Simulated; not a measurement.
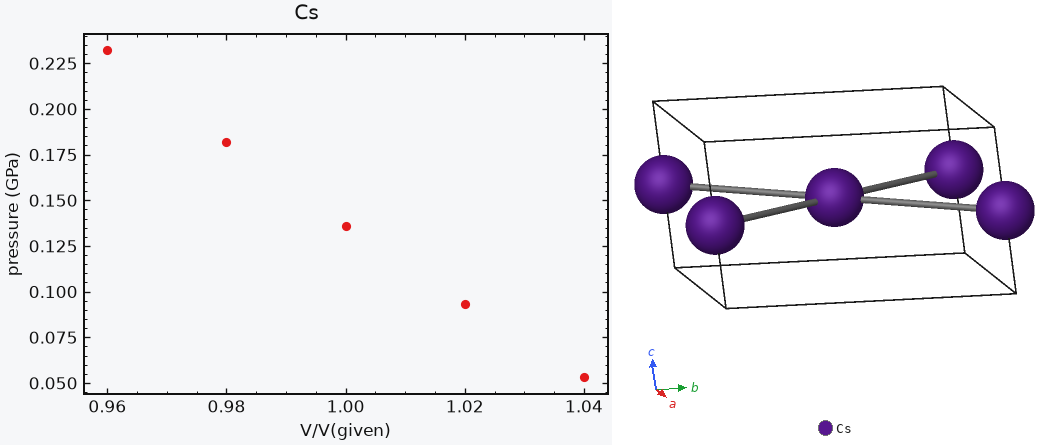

The plot gives the computed pressure against V/V(given) for Cs, space group C2/m (No. 12). The conventional cell is drawn beside the plot.

Cell as given: a = 5.285 Å, b = 5.285 Å, c = 5.110 Å, α = 106.73°, β = 106.73°, γ = 110.33°; 1 atom.

Computed with an electronic-structure code: periodic Kohn-Sham DFT of a crystal at fixed atoms, scaled to the stated factor times the given cell; pressure positive in compression. Level: r2SCAN.

```csv
setting,value
method,all-electron LAPW
relativity,scalar
k mesh,9×9×9
occupations,Fermi–Dirac
smearing width,0.08 eV
basis error target,1 (meV/atom)
nucleus,Gaussian
```

V(given) is 115.62 Å³/atom.

Tabulate the plotted points.

| V/V(given) | pressure (GPa) |
| --- | --- |
| 0.96 | 0.232 |
| 0.98 | 0.182 |
| 1.00 | 0.136 |
| 1.02 | 0.093 |
| 1.04 | 0.053 |

Keep in mind: no spin-orbit coupling on heavy atoms; the volumes run don't bracket the minimum of the energy, so any equilibrium value is extrapolated; the atomic fractions, and in a volume scan the shape, are frozen while scaling, which makes layered, chain and framework solids too stiff.

Timing: 5 timed runs behind this took 13 to 23 s of wall time each (median 14 s), on one thread (processor not recorded). The program was a development build.
